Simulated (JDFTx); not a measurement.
# Energy of HgS along an even scaling of the cell

System: HgS (Fm-3m, 2 atoms in the cell).
Method: Kohn-Sham DFT of a periodic cell, PBE, PseudoDojo-SR-PBE-0.5-standard, no spin polarisation (JDFTx 1.7.0 (patched build)).

The 7 runs differ only in the geometry, by an even scaling of the cell at fixed fractional positions. The structure derives from a Materials Project entry.

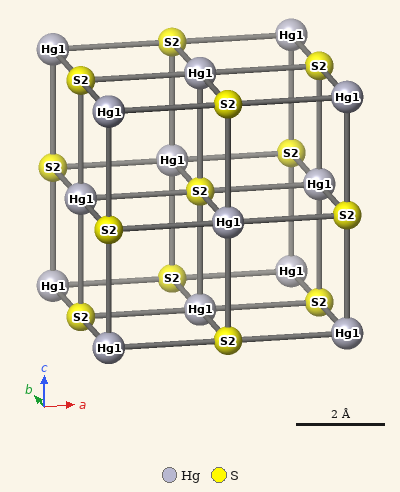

Figure 1. The structure of run 4 (ball-and-stick view of the cell 4 times as large as that of the calculation, set on its symmetry axes, seen slightly off an axis; atoms are numbered from 1 in the order of the input).

### Input of run 4
```
lattice \
    0.0000000000     5.2737815282     5.2737815282 \
    5.2737815282     0.0000000000     5.2737815282 \
    5.2737815282     5.2737815282     0.0000000000
coords-type Lattice
ion Hg     0.0000000000     0.0000000000     0.0000000000 1
ion S      0.5000000000     0.5000000000     0.5000000000 1

ion-species pseudo/Hg.upf
ion-species pseudo/S.upf
elec-cutoff 33 264
elec-ex-corr gga-PBE
kpoint-folding 8 8 8
elec-smearing Fermi 0.0018374661
elec-n-bands 19
electronic-SCF nIterations 100 energyDiffThreshold 1e-09
electronic-minimize nIterations 30 energyDiffThreshold 1e-7
forces-output-coords Cartesian

dump-name run.$VAR
dump End Ecomponents EigStats BandEigs Kpoints Forces Stress
```

Command:
```bash
jdftx -c 1 -i HgS.in -o HgS.out
```

Lattice vectors (Å) and fractional positions of run 4:
```
   0.000000    2.790765    2.790765
   2.790765    0.000000    2.790765
   2.790765    2.790765    0.000000
Hg  0.000000  0.000000  0.000000
S   0.500000  0.500000  0.500000
```

Run 2 differs from it as follows:
```diff
-    0.0000000000     5.2737815282     5.2737815282 \
-    5.2737815282     0.0000000000     5.2737815282 \
-    5.2737815282     5.2737815282     0.0000000000
+    0.0000000000     5.2025054728     5.2025054728 \
+    5.2025054728     0.0000000000     5.2025054728 \
+    5.2025054728     5.2025054728     0.0000000000
```

### Results, with one run withheld

| run | volume per atom (Å³) | free energy per atom, from the lowest run given (meV) | pressure (GPa) |
| --- | --- | --- | --- |
| 1 | 20.431 | 11.86 | 3.87 |
| 2 | 20.866 | ? | ? |
| 3 | 21.301 | 0.00 | 0.60 |
| 4 | 21.736 | 0.18 | −0.75 |
| 5 | 22.170 | 3.81 | −1.94 |
| 6 | 22.605 | 10.48 | −2.99 |
| 7 | 23.040 | 19.82 | −3.91 |

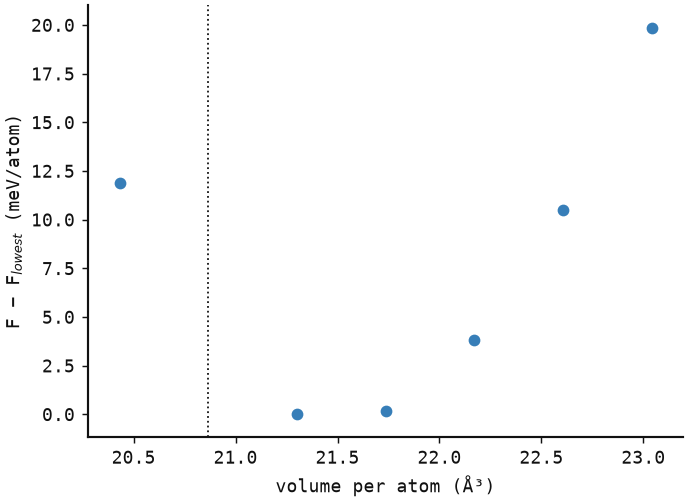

Figure 2. Free energy per atom of the runs given; the dotted line marks run 2.

What should run 2 give?

A cubic polynomial in V^(−2/3) (the Birch–Murnaghan form), fitted to the 6 runs given, misses them by at most 0.01 meV per atom. With x = V^(−2/3) − 0.12794 Å⁻², it reads F = 0.83598 − 1700.4 x + 5.9377e+05 x² + 2.8289e+06 x³ (meV per atom). At run 2 it gives 3.71 meV per atom, and the run itself gives 3.72. The slope of the fit gives a pressure −dF/dV of 2.15 GPa there, and the run prints 2.13 GPa. The fit has its minimum at 21.494 Å³ per atom, where V d²F/dV² gives 67.2 GPa: the bulk modulus at this level, since symmetry fixes the shape and the positions.

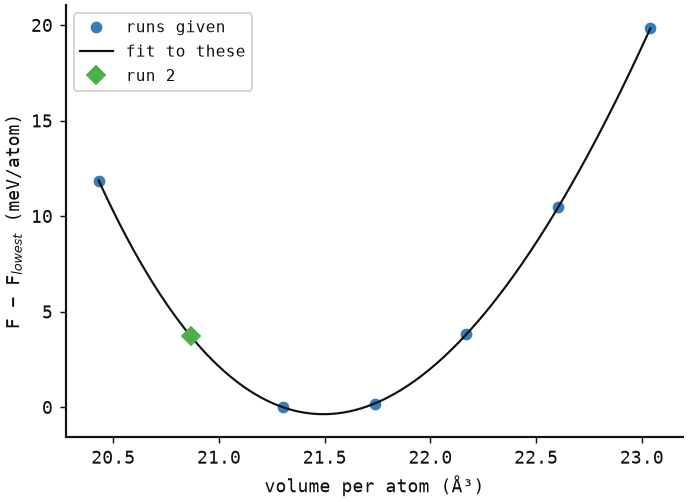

Figure 3. The fit and the withheld run.

### Some lines of the output (run 2)
```
[...]
unit cell volume = 281.623
     Etot =     -166.3591805183504562
        F =     -166.3594905425540276
	HOMO-LUMO gap: +0.003128
	Optical gap  : +0.042533 at state 9 ( [ +0.000000 +0.125000 -0.375000 ] spin 0 )
```

Notes: Spin–orbit coupling is left out, which matters for Hg.

Time and hardware: 7 timed runs behind this (PBE equation of state; inputs of 2 atoms) took 48 to 51 s of wall time each (median 49 s), on one thread of Intel Xeon Platinum 8488C (Sapphire Rapids). The hosts were shared with other jobs, which can slow a run.
